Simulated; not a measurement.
## Run report: Cu, single-point calculation (part 2 of 2)

The same run, continued: Cu (slab, 16 atoms in the cell); DFT PBE+D3(BJ), scalar-relativistic, plane waves, PAW, no spin polarisation; cutoff 420 eV, 4×4×1 k-mesh, Gaussian smearing of 0.1 eV. The structure derives from an entry of the Crystallography Open Database. It belongs to a series of runs on one base structure; here: the slab at its places in the relaxed adsorbed structure.

**Output, continued**
```
  k-point 1: bands = ["-110.3904", "-110.3842", "-110.3824", "-110.3810", "-110.3770", "-110.3766", "-110.3757", "-110.3533", "-109.9275", "-109.9259", "-109.9176", "-109.9019", "-109.8980", "-109.8964", "-109.8924", "-109.8293", "-67.8048", "-67.8025", "-67.8012", "-67.7970", "-67.7911", "-67.7884", "-67.7724", "-67.7688", "-67.7652", "-67.7486", "-67.7430", "-67.7407", "-67.7386", "-67.7380", "-67.7335", "-67.7308", "-67.7299", "-67.7275", "-67.7252", "-67.7233", "-67.7172", "-67.7151", "-67.7067", "-67.7054",
      "-67.3474", "-67.3381", "-67.3318", "-67.3273", "-67.3261", "-67.3222", "-67.3174", "-67.3119", "-67.2914", "-67.2821", "-67.2791", "-67.2776", "-67.2709", "-67.2698", "-67.2659", "-67.2606", "-67.2571", "-67.2536", "-67.2499", "-67.2484", "-67.2452", "-67.2209", "-67.2163", "-67.1830", "-6.3629", "-4.7009", "-3.7809", "-2.9462", "-2.7608", "-2.5712", "-2.5631", "-2.4344", "-2.3890", "-2.3869", "-2.2090", "-2.0188", "-1.9953", "-1.9891", "-1.9608", "-1.9548",
      "-1.7938", "-1.6055", "-1.5968", "-1.5317", "-1.3398", "-1.3341", "-1.3286", "-1.1959", "-1.1934", "-0.9907", "-0.9339", "-0.8864", "-0.8555", "-0.8546", "-0.7593", "-0.7583", "-0.7354", "-0.6907", "-0.6329", "-0.5931", "-0.5742", "-0.5728", "-0.5585", "-0.5468", "-0.5093", "-0.4441", "-0.4276", "-0.4074", "-0.3796", "-0.1802", "-0.1437", "-0.0766", "-0.0584", "-0.0504", "-0.0258", "0.0071", "0.0774", "0.1789", "0.1911", "0.2019",
      "0.2177", "0.2256", "0.2413", "0.2494", "0.2947", "0.3088", "0.4361", "0.4625", "0.4641", "0.5353", "0.5582", "0.5676", "0.5738", "0.6114", "0.6541", "0.6562", "0.6703", "0.6780", "0.6801", "0.6902", "0.6976", "0.7148", "0.7205", "0.7586", "0.7895", "0.8091", "0.8774", "0.9940", "0.9991", "2.1904", "2.3514", "2.3804", "2.3972", "2.8920", "2.8956", "4.0655", "4.0986", "4.0998", "4.3912", "5.9297",
      "5.9548", "5.9795", "6.0269", "6.0360", "6.5997", "7.0039", "7.0437", "7.9675", "8.0931", "8.3951", "8.4090", "8.6357", "8.6859", "8.6894", "9.1170", "9.8662", "10.0521", "10.1926", "10.8808", "10.9485", "11.0862", "11.1150", "11.1662"]
  k-point 2: bands = ["-110.3889", "-110.3855", "-110.3824", "-110.3798", "-110.3781", "-110.3765", "-110.3760", "-110.3535", "-109.9271", "-109.9259", "-109.9180", "-109.9001", "-109.8999", "-109.8945", "-109.8943", "-109.8293", "-67.8021", "-67.7998", "-67.7994", "-67.7872", "-67.7831", "-67.7768", "-67.7685", "-67.7669", "-67.7571", "-67.7543", "-67.7527", "-67.7461", "-67.7431", "-67.7390", "-67.7370", "-67.7345", "-67.7330", "-67.7315", "-67.7272", "-67.7266", "-67.7215", "-67.7167", "-67.7065", "-67.7047",
      "-67.3472", "-67.3319", "-67.3242", "-67.3241", "-67.3233", "-67.3169", "-67.3117", "-67.2943", "-67.2941", "-67.2891", "-67.2889", "-67.2820", "-67.2787", "-67.2777", "-67.2701", "-67.2589", "-67.2587", "-67.2518", "-67.2515", "-67.2469", "-67.2467", "-67.2259", "-67.2164", "-67.1830", "-5.2898", "-5.2741", "-3.8034", "-3.7869", "-2.2855", "-2.2764", "-2.2292", "-2.2248", "-2.2009", "-2.2005", "-2.0218", "-2.0073", "-1.9922", "-1.9896", "-1.9747", "-1.9730",
      "-1.7232", "-1.7150", "-1.4937", "-1.4638", "-1.4616", "-1.4490", "-1.1936", "-1.1660", "-1.1255", "-1.0895", "-1.0844", "-1.0710", "-0.9865", "-0.9690", "-0.8335", "-0.8236", "-0.6739", "-0.6654", "-0.6573", "-0.6342", "-0.5757", "-0.5651", "-0.5369", "-0.5300", "-0.5199", "-0.4900", "-0.3967", "-0.3807", "-0.3096", "-0.2370", "-0.1949", "-0.1539", "-0.0824", "-0.0786", "-0.0733", "-0.0546", "-0.0509", "-0.0348", "-0.0198", "0.0054",
      "0.0060", "0.0780", "0.1117", "0.1493", "0.2550", "0.2729", "0.2917", "0.2984", "0.3010", "0.3109", "0.3341", "0.3478", "0.5462", "0.5556", "0.5880", "0.5909", "0.5910", "0.5956", "0.6106", "0.6135", "0.7699", "0.7879", "0.7889", "0.7951", "0.7963", "0.7990", "0.8169", "0.8184", "1.2215", "1.2507", "3.0725", "3.0927", "3.1021", "3.1184", "3.5509", "3.5769", "4.3110", "4.3150", "4.3341", "4.3406",
      "5.5941", "5.7110", "6.8375", "6.8496", "6.8734", "6.8760", "8.0371", "8.0445", "8.1824", "8.1849", "8.8738", "8.9933", "9.1135", "9.1168", "9.5103", "9.5427", "9.5710", "9.6340", "9.7308", "9.7338", "10.6182", "10.6752", "11.3126"]
  k-point 9: bands = ["-110.3866", "-110.3840", "-110.3827", "-110.3809", "-110.3805", "-110.3761", "-110.3761", "-110.3538", "-109.9261", "-109.9258", "-109.9190", "-109.8975", "-109.8971", "-109.8971", "-109.8970", "-109.8294", "-67.7817", "-67.7793", "-67.7784", "-67.7741", "-67.7695", "-67.7681", "-67.7675", "-67.7674", "-67.7616", "-67.7594", "-67.7572", "-67.7570", "-67.7467", "-67.7466", "-67.7449", "-67.7430", "-67.7428", "-67.7378", "-67.7335", "-67.7334", "-67.7257", "-67.7185", "-67.7184", "-67.7026",
      "-67.3227", "-67.3222", "-67.3173", "-67.3167", "-67.3123", "-67.3122", "-67.2920", "-67.2918", "-67.2918", "-67.2917", "-67.2914", "-67.2914", "-67.2913", "-67.2912", "-67.2780", "-67.2777", "-67.2708", "-67.2496", "-67.2491", "-67.2491", "-67.2491", "-67.2261", "-67.2259", "-67.1831", "-4.0049", "-4.0035", "-3.9917", "-3.9678", "-2.7326", "-2.7297", "-2.7174", "-2.6958", "-1.7366", "-1.7349", "-1.7154", "-1.7144", "-1.7131", "-1.7030", "-1.6983", "-1.6929",
      "-1.4745", "-1.4382", "-1.4374", "-1.4255", "-1.3004", "-1.2932", "-1.2929", "-1.2781", "-1.2450", "-1.2444", "-1.2413", "-1.2291", "-1.1047", "-1.1014", "-1.0721", "-1.0548", "-0.8579", "-0.7888", "-0.7882", "-0.7583", "-0.6763", "-0.6515", "-0.6311", "-0.6301", "-0.2270", "-0.2260", "-0.2082", "-0.2058", "-0.1629", "-0.1567", "-0.1422", "-0.1420", "-0.1418", "-0.1412", "-0.0995", "-0.0966", "-0.0650", "-0.0589", "-0.0440", "-0.0414",
      "-0.0118", "-0.0080", "-0.0052", "-0.0047", "0.0067", "0.0327", "0.0592", "0.0607", "0.2091", "0.2164", "0.2176", "0.2295", "0.2297", "0.2332", "0.2440", "0.2749", "0.4542", "0.4563", "0.4795", "0.4812", "0.4874", "0.4876", "0.4914", "0.5248", "0.7700", "0.7701", "0.7880", "0.8030", "1.1421", "1.1615", "1.1652", "1.1674", "2.6141", "2.6347", "2.6370", "2.6784", "5.0936", "5.1098", "5.1124", "5.1702",
      "7.2546", "7.4125", "7.4136", "7.4355", "9.3245", "9.4082", "9.4100", "9.4292", "9.4744", "9.4775", "9.4778", "9.4900", "9.6880", "9.6899", "9.6900", "9.6958", "10.6267", "10.6269", "10.6364", "10.6393", "11.0296", "11.0530", "11.0533"]
```

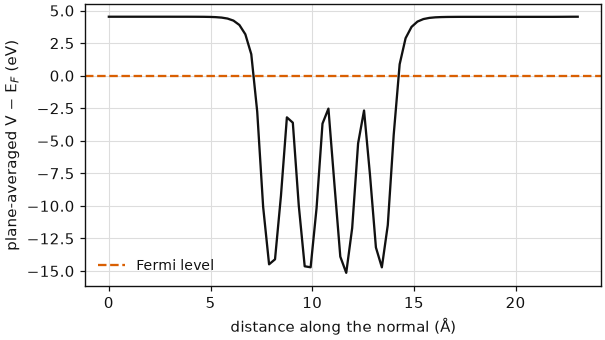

Plane average of the electrostatic potential energy of an electron across the cell, from the Fermi level. The vacuum level lies 4.52 eV above the Fermi level.

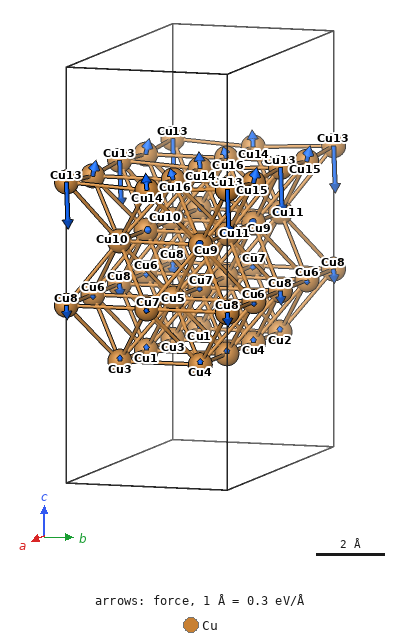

Forces on the atoms as blue arrows (ball-and-stick view of the 2 × 1 repeat of the cell, with the vacuum cut short, seen slightly off an axis; atoms are numbered from 1 in the order of the input); the smallest are left out. The largest act on Cu13 (0.44 eV/Å); Cu14, Cu15 (0.16 eV/Å); Cu8 (0.14 eV/Å). The geometry is not a stationary point of this energy.

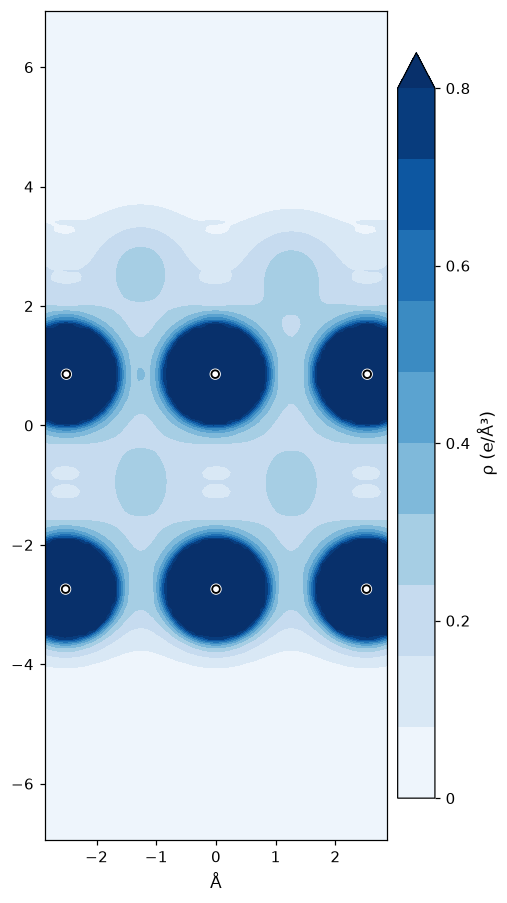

Valence pseudo-density on the (100) plane of the calculation cell, a cut from vacuum to vacuum. Circles mark the nuclei in the plane (Cu). The section cuts through Cu sites. Cu–Cu (2.49 Å): ρ is about 0.33 e/Å³ halfway. Cu–Cu (2.52 Å): the density is about 0.32 e/Å³ at the midpoint, with its minimum of 0.29 e/Å³ about 1.1 Å from Cu. Cu–Cu (2.55 Å): ρ is about 0.32 e/Å³ halfway, with its minimum of 0.27 e/Å³ about 1.4 Å from Cu. The density dies away to nearly zero in the vacuum. The plotted fields are those of the smooth pseudo-waves, so they aren't physical inside the PAW spheres.

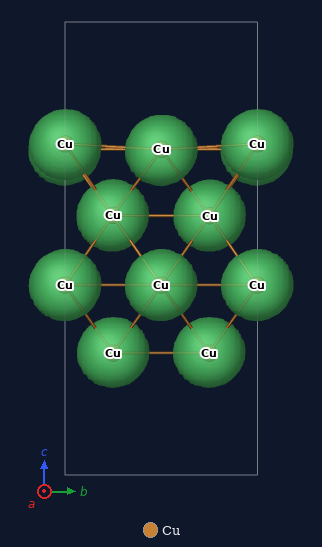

Isosurface of the valence electron density at 0.5 e/Å³ (green), seen along the a axis. Sticks mark near contacts. At this value the density breaks into separate islands; it holds about 90 % of the electrons treated as valence (semicore included). It is pinched off along the Cu–Cu (2.48 Å), Cu–Cu (2.53 Å) and Cu–Cu (2.57 Å) contacts. On the grid the lowest density along these lines, outside the cores, is 0.3 e/Å³ (Cu–Cu, 2.48 Å), 0.28 e/Å³ (Cu–Cu, 2.53 Å) and 0.26 e/Å³ (Cu–Cu, 2.57 Å).

This output came from the following input.

**The input**
```yaml
crystal:
  lattice:
    - [5.0393684365, 0.0, 0.0]
    - [0.0, 5.0393684365, 0.0]
    - [0.0, 0.0, 23.3450573915]
  atoms:
    - { symbol: Cu, position: [0.25, 0.25, 0.3426849575] }
    - { symbol: Cu, position: [0.25, 0.75, 0.3426849575] }
    - { symbol: Cu, position: [0.75, 0.25, 0.3426849575] }
    - { symbol: Cu, position: [0.75, 0.75, 0.3426849575] }
    - { symbol: Cu, position: [0.5, 0.5, 0.4190045727] }
    - { symbol: Cu, position: [0.5, 0.0, 0.4190045727] }
    - { symbol: Cu, position: [0.0, 0.5, 0.4190045727] }
    - { symbol: Cu, position: [0.0, 0.0, 0.4190045727] }
    - { symbol: Cu, position: [0.752701162, 0.7521988441, 0.4968956916] }
    - { symbol: Cu, position: [0.7525282436, 0.2474474963, 0.4972616613] }
    - { symbol: Cu, position: [0.2475006031, 0.7524966209, 0.4968498901] }
    - { symbol: Cu, position: [0.2478083308, 0.2472858433, 0.4968946567] }
    - { symbol: Cu, position: [-0.0005252866, 0.0005259526, 0.5775542346] }
    - { symbol: Cu, position: [0.0021062091, 0.5014534169, 0.571430917] }
    - { symbol: Cu, position: [0.4984406391, -0.002102472, 0.5714538651] }
    - { symbol: Cu, position: [0.5004056837, 0.4996293153, 0.5710448283] }
basis:
  ecutwfc: 420
kpoints:
  mp_grid: { grid: [4, 4, 1] }
hamiltonian:
  xc: pbe
  dispersion: d3bj
scf:
  occupations: { method: gaussian, width: 0.1 }
output:
  forces: true
  eigenvalues: true
  write_density: true
  volumetric_format: npy
efield:
  axis: 3
  dipole_correction: true
  ramp_width: 0.04
```

Command:
```bash
dft run input.yaml --threads 8 --pin off --max-ram 20480MiB --backend cpu --events-out ev --progress --plain --runs-dir out
```

**Summary**

- outcome: converged
- electrons treated: 304
- free energy: −106004.4203 eV
- work function, top face: 4.52 eV
- work function, bottom face: 4.53 eV
- Fermi energy: 2.305 eV
- gap on the k-point mesh: none (metallic)
- work function (upper face): 4.52 eV
- largest force (length of the vector): 0.436 eV/Å
- hardware: 8 threads of AMD EPYC (Zen 3), 32 GiB of memory available, shared host
- wall time: 21 s (CPU time 2.5 min)
- peak memory: 3.7 GiB
